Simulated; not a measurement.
**Single-point calculation of Sr8Ti8HO24 (part 2 of 2)**

Sr8Ti8HO24 (defect cell, 41 atoms in the cell); DFT PBE, scalar-relativistic, plane waves, PAW, spin-polarised; cutoff 420 eV, 2×2×2 k-mesh, Gaussian smearing of 0.05 eV, collinear spins. The structure derives from an entry of the Crystallography Open Database.

The program's output, continued:
```
  k-point 1 ↑: bands = ["-46.1981", "-46.1963", "-46.1503", "-46.1500", "-46.0153", "-46.0150", "-46.0130", "-46.0126", "-22.6481", "-22.6031", "-22.5735", "-22.5700", "-22.5473", "-22.5377", "-22.5274", "-22.5011", "-22.4921", "-22.4669", "-22.4668", "-22.4637", "-22.4560", "-22.4429", "-22.4409", "-22.4269", "-22.4164", "-22.4069", "-22.4038", "-22.3913", "-22.3410", "-22.3332", "-22.3323", "-22.3305", "-22.3150", "-22.3143", "-22.3055", "-22.3050", "-22.3015", "-22.3007", "-22.2978", "-22.2965",
      "-9.3973", "-7.4245", "-7.3898", "-7.3792", "-7.2035", "-7.1550", "-7.0213", "-6.7852", "-6.4667", "-6.3902", "-6.3681", "-6.3454", "-6.3077", "-6.2899", "-6.2725", "-6.2476", "-6.2462", "-6.2294", "-6.2085", "-6.2022", "-6.1444", "-6.1424", "-6.1327", "-6.1076", "-4.6047", "-4.5881", "-4.5266", "-4.5222", "-4.4886", "-4.4832", "-4.4483", "-4.4445", "-4.4432", "-4.4103", "-4.4006", "-4.3801", "-4.3684", "-4.3660", "-4.2626", "-4.2558",
      "-4.2356", "-4.2106", "-4.1335", "-4.1115", "-4.0588", "-4.0039", "-3.9465", "-3.9094", "3.2548", "5.5361", "5.6728", "5.6857", "5.8154", "5.8367", "5.8995", "5.9370", "5.9802", "5.9896", "6.0160", "6.0265", "6.0457", "6.0766", "6.1536", "6.2343", "6.3780", "6.5739", "6.6271", "6.6388", "6.6735", "6.6829", "6.8048", "6.8253", "6.9273", "7.0391", "7.0903", "7.1292", "7.1684", "7.2813", "7.3015", "7.3097",
      "7.3400", "7.3788", "7.4678", "7.5246", "7.5766", "7.6274", "7.8054", "8.0568", "8.1426", "8.1495", "8.1515", "8.2122", "8.2460", "8.2806", "8.3715", "8.3994", "8.4068", "8.4990", "8.5521", "8.6175", "8.6205", "8.7330", "8.7356", "8.7684", "8.7856", "8.7928", "9.1714", "9.1976", "9.2544", "9.3531", "9.3704", "9.3732", "9.4281", "9.4619", "9.4686", "9.4839", "9.5117", "9.5950", "10.0219", "10.0373",
      "12.2753", "12.2766", "12.8918", "12.9196", "13.1413", "13.1434", "13.1624", "13.1885", "13.2604", "13.3015", "13.7112", "13.9148", "13.9213", "13.9218", "14.0779", "14.0897"]
  k-point 2 ↑: bands = ["-46.1984", "-46.1960", "-46.1509", "-46.1495", "-46.0159", "-46.0145", "-46.0135", "-46.0121", "-22.6747", "-22.5836", "-22.5629", "-22.5620", "-22.5340", "-22.5329", "-22.5308", "-22.5288", "-22.4996", "-22.4668", "-22.4630", "-22.4560", "-22.4454", "-22.4441", "-22.4419", "-22.4378", "-22.3987", "-22.3921", "-22.3902", "-22.3864", "-22.3801", "-22.3682", "-22.3301", "-22.3256", "-22.3186", "-22.3142", "-22.3070", "-22.3061", "-22.3048", "-22.2998", "-22.2875", "-22.2823",
      "-9.4240", "-7.4767", "-7.2581", "-7.2563", "-7.2485", "-7.1430", "-7.1232", "-6.6355", "-6.4527", "-6.3758", "-6.3615", "-6.3429", "-6.3210", "-6.3038", "-6.2825", "-6.2549", "-6.2521", "-6.2472", "-6.2354", "-6.2056", "-6.1960", "-6.1857", "-6.1680", "-6.1425", "-4.6719", "-4.6363", "-4.5817", "-4.5292", "-4.5231", "-4.4997", "-4.4443", "-4.4356", "-4.4023", "-4.3910", "-4.3480", "-4.3270", "-4.3097", "-4.2969", "-4.2619", "-4.2475",
      "-4.2016", "-4.1477", "-4.1390", "-4.1278", "-4.0571", "-4.0479", "-3.9850", "-3.9696", "3.2871", "5.1198", "5.6003", "5.7873", "5.7972", "5.8302", "5.8652", "5.8928", "5.9511", "6.0102", "6.1069", "6.1483", "6.1507", "6.2057", "6.3318", "6.5718", "6.6090", "6.6720", "6.6987", "6.7190", "6.7443", "6.7602", "6.7638", "6.7837", "6.7905", "6.8386", "7.0274", "7.0962", "7.2495", "7.2726", "7.2983", "7.3000",
      "7.3205", "7.3310", "7.4324", "7.4356", "7.4527", "7.5569", "7.7295", "7.8550", "7.9163", "8.1467", "8.2137", "8.2276", "8.2288", "8.3495", "8.3638", "8.3921", "8.4909", "8.5439", "8.5586", "8.5665", "8.6221", "8.6640", "8.7355", "8.8156", "8.8209", "8.8870", "9.1172", "9.1538", "9.2912", "9.3882", "9.4312", "9.4361", "9.4403", "9.4836", "9.5092", "9.5113", "9.5277", "9.5313", "9.5600", "9.9487",
      "12.1628", "12.5474", "13.1153", "13.1339", "13.1357", "13.2031", "13.2158", "13.2269", "13.2353", "13.2932", "13.6929", "13.7881", "13.9481", "13.9592", "14.0313", "14.0356"]
  k-point 7 ↓: bands = ["-46.1205", "-46.1187", "-46.0712", "-46.0709", "-45.8792", "-45.8789", "-45.8737", "-45.8731", "-22.5743", "-22.5433", "-22.5300", "-22.5168", "-22.5111", "-22.4953", "-22.4861", "-22.4677", "-22.4650", "-22.4531", "-22.4491", "-22.4241", "-22.3850", "-22.3840", "-22.3566", "-22.3487", "-22.3394", "-22.3328", "-22.3316", "-22.3287", "-22.2082", "-22.2048", "-22.2029", "-22.1980", "-22.1960", "-22.1947", "-22.1910", "-22.1906", "-22.1730", "-22.1713", "-22.1638", "-22.1630",
      "-9.3892", "-7.2848", "-7.1495", "-7.1273", "-7.0241", "-7.0052", "-6.9780", "-6.9317", "-6.7135", "-6.6135", "-6.4225", "-6.4158", "-6.3776", "-6.3462", "-6.3375", "-6.3257", "-6.2935", "-6.2816", "-6.2529", "-6.2196", "-6.1954", "-6.1868", "-6.1761", "-6.1600", "-4.5853", "-4.5502", "-4.5468", "-4.5236", "-4.5195", "-4.4886", "-4.4778", "-4.4483", "-4.4235", "-4.4062", "-4.3973", "-4.3928", "-4.3830", "-4.2934", "-4.2691", "-4.2676",
      "-4.1593", "-4.1229", "-4.0680", "-4.0578", "-4.0526", "-4.0503", "-4.0480", "-4.0268", "3.2582", "5.6052", "5.9021", "6.0384", "6.0843", "6.0930", "6.0990", "6.1050", "6.3291", "6.4129", "6.4882", "6.6798", "6.7073", "6.7206", "6.7528", "6.7883", "6.8058", "6.8085", "6.8219", "6.8580", "6.8771", "6.8879", "6.9036", "6.9331", "6.9600", "6.9673", "6.9930", "7.1051", "7.1452", "7.1624", "7.1783", "7.1840",
      "7.1878", "7.1892", "7.2058", "7.2349", "7.2377", "7.2393", "7.2542", "7.2911", "7.3739", "7.3775", "7.3892", "7.3950", "7.4103", "7.4391", "7.4916", "7.5318", "8.3370", "8.7847", "8.8754", "8.9414", "8.9506", "9.0762", "9.0931", "9.0969", "9.1679", "9.1756", "9.2076", "9.2363", "9.2421", "9.2698", "9.2704", "9.2992", "9.3207", "9.3297", "9.3363", "9.4134", "9.4625", "9.4722", "9.4976", "9.5101",
      "13.1842", "13.3940", "13.4943", "13.5295", "13.6500", "13.6551", "13.6624", "13.7139", "13.7297", "13.7373", "13.7474", "13.7495", "13.7671", "13.7742", "13.7811", "13.7922"]
--- Löwdin populations: 41 sites ---
  site symbol       q [e]    m [muB]
     0     Sr      8.2662     0.0001
     1     Sr      8.2659     0.0001
     2     Sr      8.2657     0.0001
     3     Sr      8.2617     0.0001
     4     Sr      8.2624     0.0001
     5     Sr      8.2658     0.0001
     6     Sr      8.2656     0.0001
     7     Sr      8.2660     0.0001
     8     Ti     10.8478     0.1611
     9     Ti     10.8254     0.0902
    10     Ti     10.8626     0.1655
    11     Ti     10.8122     0.0926
    12     Ti     10.8626     0.1653
    13     Ti     10.8121     0.0928
    14     Ti     10.8478     0.1612
    15     Ti     10.8257     0.0901
    16      O      6.8724    -0.0107
    17      O      6.8163    -0.0018
    18      O      6.9024    -0.0097
    19      O      6.8942    -0.0059
    20      O      6.8919    -0.0101
    21      O      6.8757    -0.0060
    22      O      6.8923    -0.0105
    23      O      6.7810    -0.0058
    24      O      6.8757    -0.0039
    25      O      6.9001    -0.0089
    26      O      6.8518    -0.0043
    27      O      6.8780    -0.0096
    28      O      6.8711    -0.0075
    29      O      6.8704    -0.0076
    30      O      6.8770    -0.0077
    31      O      6.8775    -0.0077
    32      O      6.9003    -0.0089
    33      O      6.8755    -0.0039
    34      O      6.8782    -0.0096
    35      O      6.8514    -0.0043
    36      O      6.8770    -0.0077
    37      O      6.8776    -0.0077
    38      O      6.8711    -0.0075
    39      O      6.8705    -0.0076
    40      H      0.6917     0.0001
  spilling = 0.007986 (of n_electrons = 321.000000)
--- Band densities, each state counted as filled ---
  window                                       electrons  max residual (eV)  cut levels
  e_range: [-0.25, 0.25]             1.250000 + 1.250000             2.3e-6           0
  e_range: [-1.2, 0]                 0.875000 + 0.000000             2.2e-6           0
  e_range: [0, 1.2]                  7.500000 + 8.000000             3.6e-6           0
```

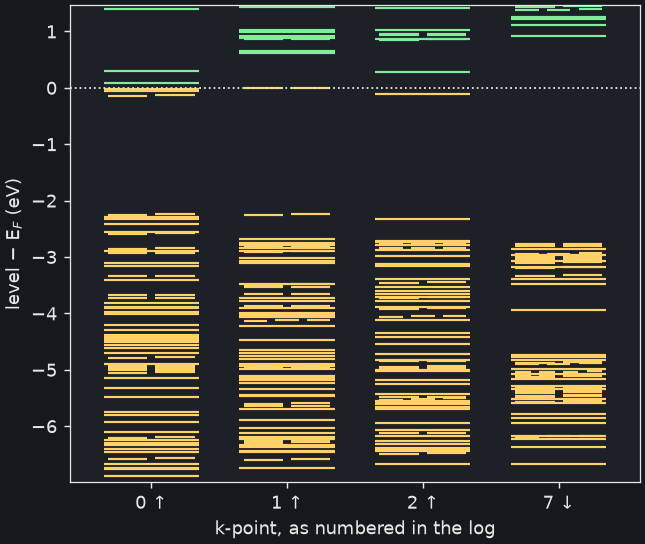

*Kohn–Sham levels near the Fermi level (dotted) at the few k-points that the log prints; levels within 0.02 eV of each other stand side by side.*

The system is metallic on the full mesh.

The run was set up as follows.

Input file:
```yaml
crystal:
  lattice:
    - [5.511, -5.511, 0.0]
    - [5.511, 5.511, 0.0]
    - [0.0, 0.0, 7.796]
  atoms:
    - { symbol: Sr, position: [0.2495308485, 0.2423539964, 0.7480773256] }
    - { symbol: Sr, position: [0.256525978, 0.7553049134, 0.2481176798] }
    - { symbol: Sr, position: [0.7463967752, 0.2374137575, 0.2479645292] }
    - { symbol: Sr, position: [0.7414670176, 0.7662476173, 0.7479234134] }
    - { symbol: Sr, position: [0.7422778064, 0.230342035, 0.7480042496] }
    - { symbol: Sr, position: [0.7474726558, 0.757440356, 0.2479080076] }
    - { symbol: Sr, position: [0.256568467, 0.2406040073, 0.248090384] }
    - { symbol: Sr, position: [0.2505782307, 0.7548296794, 0.7480921278] }
    - { symbol: Ti, position: [-0.0007980624, -0.0018965382, -0.0010996206], spin: 0.1 }
    - { symbol: Ti, position: [0.0073100743, 0.4979144538, 0.48135637], spin: 0.05 }
    - { symbol: Ti, position: [0.4971028507, -0.0018744039, 0.4976104084], spin: 0.1 }
    - { symbol: Ti, position: [0.5099572719, 0.4980901174, -0.0057031227], spin: 0.06 }
    - { symbol: Ti, position: [0.4970997451, -0.001912956, -0.0015252293], spin: 0.1 }
    - { symbol: Ti, position: [0.5099783812, 0.498114673, 0.501322704], spin: 0.06 }
    - { symbol: Ti, position: [-0.0008112529, -0.001912744, 0.4971503809], spin: 0.1 }
    - { symbol: Ti, position: [0.0075188502, 0.4979227732, 0.0151272368], spin: 0.05 }
    - { symbol: O, position: [0.0086363758, 0.0019558988, 0.2481123515], spin: -0.01 }
    - { symbol: O, position: [0.030438435, 0.5017799158, 0.7482001855] }
    - { symbol: O, position: [0.505941147, -0.0009002868, 0.74804244], spin: -0.01 }
    - { symbol: O, position: [0.5354369323, 0.4991679077, 0.2480681094] }
    - { symbol: O, position: [0.4884782644, -0.0028247594, 0.2480295122], spin: -0.01 }
    - { symbol: O, position: [0.4570091488, 0.497103049, 0.7481142822] }
    - { symbol: O, position: [-0.0113252479, -0.0055958166, 0.7481365374], spin: -0.01 }
    - { symbol: O, position: [-0.0498185981, 0.494404324, 0.248200564] }
    - { symbol: O, position: [0.7499595227, 0.4990500269, -0.051023651] }
    - { symbol: O, position: [0.7472993662, 0.9973670291, 0.4890622913], spin: -0.01 }
    - { symbol: O, position: [0.2444504498, 0.4972379007, 0.4627595973] }
    - { symbol: O, position: [0.248073054, 0.9987648562, -0.011646728], spin: -0.01 }
    - { symbol: O, position: [-0.003851245, 0.2500906319, -0.0031192416], spin: -0.01 }
    - { symbol: O, position: [-0.0025185379, 0.7460942509, 0.4916229296], spin: -0.01 }
    - { symbol: O, position: [0.4984243915, 0.2489984973, 0.4972650731], spin: -0.01 }
    - { symbol: O, position: [0.4968068096, 0.7472176202, -0.0035242131], spin: -0.01 }
    - { symbol: O, position: [0.747326111, -0.0026320042, 0.0071152184], spin: -0.01 }
    - { symbol: O, position: [0.7498306522, 0.4989933598, 0.5472525968] }
    - { symbol: O, position: [0.2480589521, -0.0012468103, 0.5078632214], spin: -0.01 }
    - { symbol: O, position: [0.2445253638, 0.4972416248, 0.0338016088] }
    - { symbol: O, position: [0.4984629862, 0.2490053261, -0.0013362799], spin: -0.01 }
    - { symbol: O, position: [0.4967850459, 0.7472312975, 0.4994549709], spin: -0.01 }
    - { symbol: O, position: [0.9961254304, 0.2500594342, 0.4995644644], spin: -0.01 }
    - { symbol: O, position: [0.9975461498, 0.7461019625, 0.004826547], spin: -0.01 }
    - { symbol: H, position: [0.9041339588, 0.4994823719, 0.7486448939] }
magnetization:
  spin_polarized: true
basis:
  ecutwfc: 420
  fft_grid_basis: typed
kpoints:
  mp_grid: { grid: [2, 2, 2] }
hamiltonian:
  xc: pbe
  pseudopotentials: { kind: paw }
scf:
  occupations: { method: gaussian, width: 0.05 }
  n_extra_bands: 15
output:
  forces: true
  stress: false
  eigenvalues: true
  bader: false
  write_density: false
  volumetric_format: npy
  populations: true
  band_densities:
    - { e_range: [-0.25, 0.25] }
    - { e_range: [-1.2, 0.0] }
    - { e_range: [0.0, 1.2] }
  dos:
    e_range: [-30, 8]
    de: 0.02
    method: { smearing: { sigma: 0.03, scheme: gaussian } }
    projected: { site_lists: { H: [H], O: [O], Sr: [Sr], Ti: [Ti] } }
checkpoint:
  read: start.run
  write: ck
  compress: false
  write_wavefunctions: false
  write_every: 100000
```

Command:
```bash
dft run input.yaml --threads 4 --pin off --max-ram 10240MiB --backend cpu --events-out ev --progress --plain --runs-dir out
```

Key numbers:

| quantity | value |
| --- | --- |
| outcome | converged |
| electrons treated | 321 |
| free energy | −62050.3882 eV |
| Fermi energy | 12.272 eV |
| gap on the k-point mesh | none (metallic) |
| net moment of the cell | 0.87 μB |
| integrated absolute moment | 1.16 μB |
| largest force (length of the vector) | 0.025 eV/Å |
| hardware | 4 threads of Arm Neoverse V1, 24 GiB of memory available, shared host |
| wall time | 2.2 min (CPU time 8.6 min) |
| peak memory | 2.6 GiB |

Remarks:

Notes on the run: no lower state was ruled out.
